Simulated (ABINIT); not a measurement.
## SiO2: geometry relaxation (part 1 of 4)

- system: SiO2 (6 atoms in the cell)
- method: Kohn-Sham DFT of a periodic cell, LDA, JTH PAW LDA v2.0, no spin polarisation (ABINIT 10.8.3)

The structure derives from a Materials Project entry.

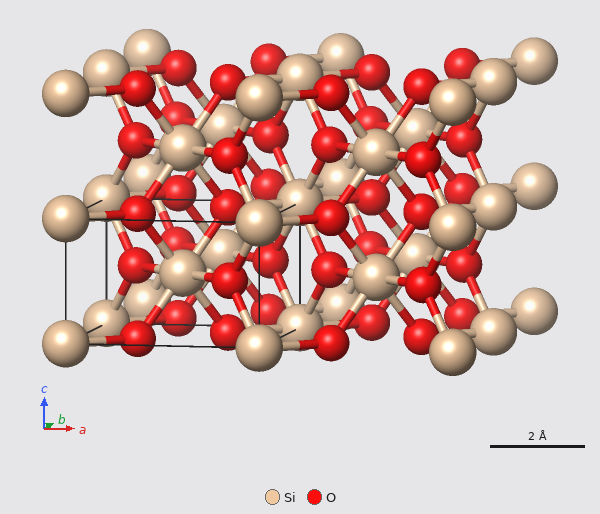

Figure 1. The structure as given in the input (ball-and-stick view of the cell of the calculation, repeated 2 × 2 × 2, seen slightly off an axis). An atom can appear more than once, as a periodic image. Near neighbours in the periodic cell (some may lie outside the picture): Si has 6 O at 1.78 to 1.84 Å; O has 3 Si at 1.78 to 1.84 Å.

## Input file
```
# Pseudopotentials
pp_dirpath "./"
pseudos "Si.LDA_PW-JTH.xml, O.LDA_PW-JTH.xml"

# Structure
acell 7.9995300493 7.9995300493 5.089967868
rprim
     1.0000000000     0.0000000000     0.0000000000
     0.0000000000     1.0000000000     0.0000000000
     0.0000000000     0.0000000000     1.0000000000
ntypat 2
znucl 14 8
natom 6
typat 1 1 2 2 2 2
xred
     0.0000000000     0.0000000000     0.0000000000
     0.5000000000     0.5000000000     0.5000000000
     0.8068390000     0.1931610000     0.5000000000
     0.3068390000     0.3068390000     0.0000000000
     0.1931610000     0.8068390000     0.5000000000
     0.6931610000     0.6931610000     0.0000000000
chkprim 0
chksymtnons 0
tolsym 1.0e-6

# Plane-wave basis
ecut 23.0
pawecutdg 45.0
pawovlp -1

# k points
kptopt 1
ngkpt 6 6 10
nshiftk 1
shiftk 0.0 0.0 0.0

# Exchange and correlation
ixc 7

# Bands and occupations
nband 20
occopt 3
tsmear 0.00183747

# SCF cycle
nstep 100
tolvrs 1.0e-9

# Output
iomode 3
prtwf 0
prtden 0
prteig 0
prtebands 0
enunit 1

# Relaxation
ionmov 22
ntime 60
tolmxf 0.0001
optcell 2
dilatmx 1.08
ecutsm 0.5
```

Command:
```bash
abinit run.abi > log 2>&1
```

## Log
```
.Version 10.8.3 of ABINIT
 Symmetries : space group P4_2/m n m (#136); Bravais tP (primitive tetrag.)
================================================================================
 Values of the parameters that define the memory need of the present run
     intxc =       0    ionmov =      22      iscf =      17    lmnmax =       8
     lnmax =       4     mgfft =      40  mpssoang =       2    mqgrid =    3001
     natom =       6  nloc_mem =       2    nspden =       1   nspinor =       1
    nsppol =       1      nsym =      16    n1xccc =       1    ntypat =       2
    occopt =       3   xclevel =       1
       mpw =        2188          nfft =       38400          nkpt =          60
 PAW method is used; the additional fine FFT grid is defined by:
   mgfftf=        54    nfftf =    104976
================================================================================
================================================================================

--------------------------------------------------------------------------------
------------- Echo of variables that govern the present computation ------------
--------------------------------------------------------------------------------
 -outvars: echo values of preprocessed input variables --------
            acell      7.9995300493E+00  7.9995300493E+00  5.0899678680E+00 Bohr
              amu      2.80855000E+01  1.59994000E+01
          chkprim           0
      chksymtnons           0
          dilatmx      1.08000000E+00
             ecut      2.30000000E+01 Hartree
           ecutsm      5.00000000E-01 Hartree
           enunit           1
           ionmov          22
                       outvar_i_n : Printing only first  50 k-points.
              ixc           7
                       outvar_i_n : Printing only first  50 k-points.
         kptrlatt        6    0    0      0    6    0      0    0   10
          kptrlen      4.79971803E+01
            natom           6
            nband          20
            ngfft          40      40      24
          ngfftdg          54      54      36
             nkpt          60
            nstep         100
             nsym          16
            ntime          60
           ntypat           2
                       prtocc : prtvol=0, do not print more k-points.
           occopt           3
          optcell           2
        pawecutdg      4.50000000E+01 Hartree
          pawovlp     -1.0000000000E+00
           prtden           0
        prtebands           0
           prteig           0
            prtwf           0
          spgroup         136
           tolmxf      1.00000000E-04
           tolsym      1.00000000E-06
           tolvrs      1.00000000E-09
           tsmear      1.83747000E-03 Hartree
            typat      1  1  2  2  2  2
           useylm           1
                       outvars : Printing only first  50 k-points.
           xangst      0.0000000000E+00  0.0000000000E+00  0.0000000000E+00
                       2.1165844986E+00  2.1165844986E+00  1.3467474991E+00
                       3.4154858405E+00  8.1768315666E-01  1.3467474991E+00
                       1.2989013419E+00  1.2989013419E+00  0.0000000000E+00
                       8.1768315666E-01  3.4154858405E+00  1.3467474991E+00
                       2.9342676552E+00  2.9342676552E+00  0.0000000000E+00
            xcart      0.0000000000E+00  0.0000000000E+00  0.0000000000E+00
                       3.9997650246E+00  3.9997650246E+00  2.5449839340E+00
                       6.4543328254E+00  1.5451972239E+00  2.5449839340E+00
                       2.4545678008E+00  2.4545678008E+00  0.0000000000E+00
                       1.5451972239E+00  6.4543328254E+00  2.5449839340E+00
                       5.5449622485E+00  5.5449622485E+00  0.0000000000E+00
             xred      0.0000000000E+00  0.0000000000E+00  0.0000000000E+00
                       5.0000000000E-01  5.0000000000E-01  5.0000000000E-01
                       8.0683900000E-01  1.9316100000E-01  5.0000000000E-01
                       3.0683900000E-01  3.0683900000E-01  0.0000000000E+00
                       1.9316100000E-01  8.0683900000E-01  5.0000000000E-01
                       6.9316100000E-01  6.9316100000E-01  0.0000000000E+00
            znucl       14.00000    8.00000

================================================================================

 chkinp: Checking input parameters for consistency.

================================================================================
== DATASET  1 ==================================================================

--- !DatasetInfo
iteration_state: {dtset: 1, }
dimensions: {natom: 6, nkpt: 60, mband: 20, nsppol: 1, nspinor: 1, nspden: 1, mpw: 2188, }
cutoff_energies: {ecut:  23.0, pawecutdg:  45.0, }
electrons: {nelect:   3.20000000E+01, charge:   0.00000000E+00, occopt:   3.00000000E+00, tsmear:   1.83747000E-03, }
meta: {optdriver: 0, ionmov: 22, optcell: 2, iscf: 17, paral_kgb: 0, }
...

 Exchange-correlation functional for the present dataset will be:
  LDA: Perdew-Wang 92 LSD fit to Ceperley-Alder data - ixc=7
  J.P.Perdew and Y.Wang, PRB 45, 13244 (1992)

 Real(R)+Recip(G) space primitive vectors, cartesian coordinates (Bohr,Bohr^-1):
 R(1)=  7.9995300  0.0000000  0.0000000  G(1)=  0.1250073  0.0000000  0.0000000
 R(2)=  0.0000000  7.9995300  0.0000000  G(2)=  0.0000000  0.1250073  0.0000000
 R(3)=  0.0000000  0.0000000  5.0899679  G(3)=  0.0000000  0.0000000  0.1964649
 Unit cell volume ucvol=  3.2571967E+02 bohr^3
 Angles (23,13,12)=  9.00000000E+01  9.00000000E+01  9.00000000E+01 degrees

 Coarse grid specifications (used for wave-functions):

 getcut: wavevector=  0.0000  0.0000  0.0000  ngfft=  40  40  24
         ecut(hartree)=     26.827   => boxcut(ratio)=   2.02229

 Fine grid specifications (used for densities):

 getcut: wavevector=  0.0000  0.0000  0.0000  ngfft=  54  54  36
         ecut(hartree)=     52.488   => boxcut(ratio)=   2.06983

--- Pseudopotential description ------------------------------------------------
- pspini: atom type   1  psp file is ./Si.LDA_PW-JTH.xml
 Pseudopotential format is: paw10
 basis_size (lnmax)=  4 (lmn_size=  8), orbitals=   0   0   1   1
 Spheres core radius: rc_sph= 1.90944987
 Shapefunction is BESSEL type: shapef(r,l)=aa(1,l)*jl(q(1,l)*r)+aa(2,l)*jl(q(2,l)*r)
 Radius for shape functions =  1.60149249
 Compensation charge density is not taken into account in XC energy/potential

- pspini: atom type   2  psp file is ./O.LDA_PW-JTH.xml
 Pseudopotential format is: paw10
 basis_size (lnmax)=  4 (lmn_size=  8), orbitals=   0   0   1   1
 Spheres core radius: rc_sph= 1.41465230
 Shapefunction is SIN type: shapef(r)=[sin(pi*r/rshp)/(pi*r/rshp)]**2
 Radius for shape functions =  1.20231231
 Compensation charge density is not taken into account in XC energy/potential

   8.32598384E+02                                ecore*ucvol(ha*bohr**3)
--------------------------------------------------------------------------------

================================================================================

=== [ionmov=22] Limited-memory Broyden-Fletcher-Goldfarb-Shanno method
================================================================================

--- Iteration: ( 1/60) Internal Cycle: (1/1)
--------------------------------------------------------------------------------

---SELF-CONSISTENT-FIELD CONVERGENCE--------------------------------------------

--- !BeginCycle
iteration_state: {dtset: 1, itime: 1, icycle: 1, }
solver: {iscf: 17, nstep: 100, nline: 4, wfoptalg: 10, }
tolerances: {tolvrs: 1.00E-09, }
...

     iter   Etot(hartree)      deltaE(h)  residm     nres2
 ETOT  1  -72.919665654264    -7.292E+01 8.281E-01 8.621E+01
 ETOT  2  -72.976679164997    -5.701E-02 5.435E-02 3.005E+01
 ETOT  3  -72.946779777453     2.990E-02 2.246E-02 1.990E+00
 ETOT  4  -72.946293673567     4.861E-04 6.323E-03 6.820E-02
 ETOT  5  -72.946303329683    -9.656E-06 1.660E-03 1.367E-03
 ETOT  6  -72.946313849429    -1.052E-05 9.528E-04 4.304E-05
 ETOT  7  -72.946316027394    -2.178E-06 2.750E-04 1.407E-05
 ETOT  8  -72.946316482137    -4.547E-07 4.325E-04 6.848E-07
 ETOT  9  -72.946316602626    -1.205E-07 3.422E-04 2.080E-07
 ETOT 10  -72.946316633911    -3.129E-08 3.807E-04 1.208E-08
 ETOT 11  -72.946316642590    -8.680E-09 2.987E-04 1.260E-08
 ETOT 12  -72.946316645044    -2.453E-09 2.685E-04 2.919E-10

 At SCF step   12       nres2   =  2.92E-10 < tolvrs=  1.00E-09 =>converged.

 Cartesian components of stress tensor (hartree/bohr^3)
  sigma(1 1)=  5.08272856E-04  sigma(3 2)=  0.00000000E+00
  sigma(2 2)=  5.08272856E-04  sigma(3 1)=  0.00000000E+00
  sigma(3 3)=  5.58861017E-04  sigma(2 1)=  0.00000000E+00

--- !ResultsGS
iteration_state: {dtset: 1, itime: 1, icycle: 1, }
comment   : Summary of ground state results
lattice_vectors:
- [  7.9995300,   0.0000000,   0.0000000, ]
- [  0.0000000,   7.9995300,   0.0000000, ]
- [  0.0000000,   0.0000000,   5.0899679, ]
lattice_lengths: [   7.99953,    7.99953,    5.08997, ]
lattice_angles: [ 90.000,  90.000,  90.000, ] # degrees, (23, 13, 12)
lattice_volume:   3.2571967E+02
convergence: {deltae: -2.453E-09, res2:  2.919E-10, residm:  2.685E-04, diffor: null, }
etotal    :  -7.29463166E+01
entropy   :   0.00000000E+00
fermie    :   3.49514592E-01
cartesian_stress_tensor: # hartree/bohr^3
- [  5.08272856E-04,   0.00000000E+00,   0.00000000E+00, ]
- [  0.00000000E+00,   5.08272856E-04,   0.00000000E+00, ]
- [  0.00000000E+00,   0.00000000E+00,   5.58861017E-04, ]
pressure_GPa:  -1.5450E+01
xred      :
- [  0.0000E+00,   0.0000E+00,   0.0000E+00, Si]
- [  5.0000E-01,   5.0000E-01,   5.0000E-01, Si]
- [  8.0684E-01,   1.9316E-01,   5.0000E-01,  O]
- [  3.0684E-01,   3.0684E-01,   0.0000E+00,  O]
- [  1.9316E-01,   8.0684E-01,   5.0000E-01,  O]
- [  6.9316E-01,   6.9316E-01,   0.0000E+00,  O]
cartesian_forces: # hartree/bohr
- [  1.44560290E-19,  -0.00000000E+00,  -0.00000000E+00, ]
- [  1.44560290E-19,  -0.00000000E+00,  -0.00000000E+00, ]
- [  2.37769948E-03,  -2.37769948E-03,  -0.00000000E+00, ]
- [  2.37769948E-03,   2.37769948E-03,  -0.00000000E+00, ]
- [ -2.37769948E-03,   2.37769948E-03,  -0.00000000E+00, ]
- [ -2.37769948E-03,  -2.37769948E-03,  -0.00000000E+00, ]
force_length_stats: {min:   1.44560290E-19, max:   3.36257486E-03, mean:   2.24171657E-03, }
...

 Integrated electronic density in atomic spheres:
 ------------------------------------------------
 Atom  Sphere_radius  Integrated_density
    1        1.90945          1.68547833
    2        1.90945          1.68547833
    3        1.41465          4.66977090
    4        1.41465          4.66977090
    5        1.41465          4.66977090
    6        1.41465          4.66977090

---OUTPUT-----------------------------------------------------------------------

 Cartesian coordinates (xcart) [bohr]
  0.00000000000000E+00  0.00000000000000E+00  0.00000000000000E+00
  3.99976502465000E+00  3.99976502465000E+00  2.54498393400000E+00
  6.45433282544716E+00  1.54519722385284E+00  2.54498393400000E+00
  2.45456780079716E+00  2.45456780079716E+00  0.00000000000000E+00
  1.54519722385284E+00  6.45433282544716E+00  2.54498393400000E+00
  5.54496224850284E+00  5.54496224850284E+00  0.00000000000000E+00
 Reduced coordinates (xred)
  0.00000000000000E+00  0.00000000000000E+00  0.00000000000000E+00
  5.00000000000000E-01  5.00000000000000E-01  5.00000000000000E-01
  8.06839000000000E-01  1.93161000000000E-01  5.00000000000000E-01
  3.06839000000000E-01  3.06839000000000E-01  0.00000000000000E+00
  1.93161000000000E-01  8.06839000000000E-01  5.00000000000000E-01
  6.93161000000000E-01  6.93161000000000E-01  0.00000000000000E+00
 Cartesian forces (fcart) [Ha/bohr]; max,rms= 2.37770E-03 1.58513E-03 (free atoms)
  1.44560289664734E-19 -0.00000000000000E+00 -0.00000000000000E+00
  1.44560289664734E-19 -0.00000000000000E+00 -0.00000000000000E+00
  2.37769948423427E-03 -2.37769948423427E-03 -0.00000000000000E+00
  2.37769948423427E-03  2.37769948423427E-03 -0.00000000000000E+00
 -2.37769948423427E-03  2.37769948423427E-03 -0.00000000000000E+00
 -2.37769948423427E-03 -2.37769948423427E-03 -0.00000000000000E+00
 Gradient of E wrt nuclear positions in reduced coordinates (gred)
 -1.15641438110855E-18 -0.00000000000000E+00 -0.00000000000000E+00
 -1.15641438110855E-18 -0.00000000000000E+00 -0.00000000000000E+00
 -1.90204784723371E-02  1.90204784723371E-02 -0.00000000000000E+00
 -1.90204784723371E-02 -1.90204784723371E-02 -0.00000000000000E+00
  1.90204784723371E-02 -1.90204784723371E-02 -0.00000000000000E+00
  1.90204784723371E-02  1.90204784723371E-02  0.00000000000000E+00
 Scale of Primitive Cell (acell) [bohr]
  7.99953004930000E+00  7.99953004930000E+00  5.08996786800000E+00
 Real space primitive translations (rprimd) [bohr]
  7.99953004930000E+00  0.00000000000000E+00  0.00000000000000E+00
  0.00000000000000E+00  7.99953004930000E+00  0.00000000000000E+00
  0.00000000000000E+00  0.00000000000000E+00  5.08996786800000E+00
 Unitary Cell Volume (ucvol) [Bohr^3]=  3.25719672132737E+02
 Angles (23,13,12)= [degrees]
  9.00000000000000E+01  9.00000000000000E+01  9.00000000000000E+01
 Lengths [Bohr]
  7.99953004930000E+00  7.99953004930000E+00  5.08996786800000E+00
 Stress tensor in cartesian coordinates (strten) [Ha/bohr^3]
  5.08272856017454E-04  0.00000000000000E+00  0.00000000000000E+00
  0.00000000000000E+00  5.08272856017455E-04  0.00000000000000E+00
  0.00000000000000E+00  0.00000000000000E+00  5.58861016547217E-04
 Total energy (etotal) [Ha]= -7.29463166450435E+01

--- Iteration: ( 2/60) Internal Cycle: (1/1)
--------------------------------------------------------------------------------

---SELF-CONSISTENT-FIELD CONVERGENCE--------------------------------------------

--- !BeginCycle
iteration_state: {dtset: 1, itime: 2, icycle: 1, }
solver: {iscf: 17, nstep: 100, nline: 4, wfoptalg: 10, }
tolerances: {tolvrs: 1.00E-09, }
...
```

Run time: the LDA cell relaxation behind this (6 atoms in its input) took 7.7 min on one thread of Arm Neoverse V1. The host was shared with other jobs, which can slow a run.
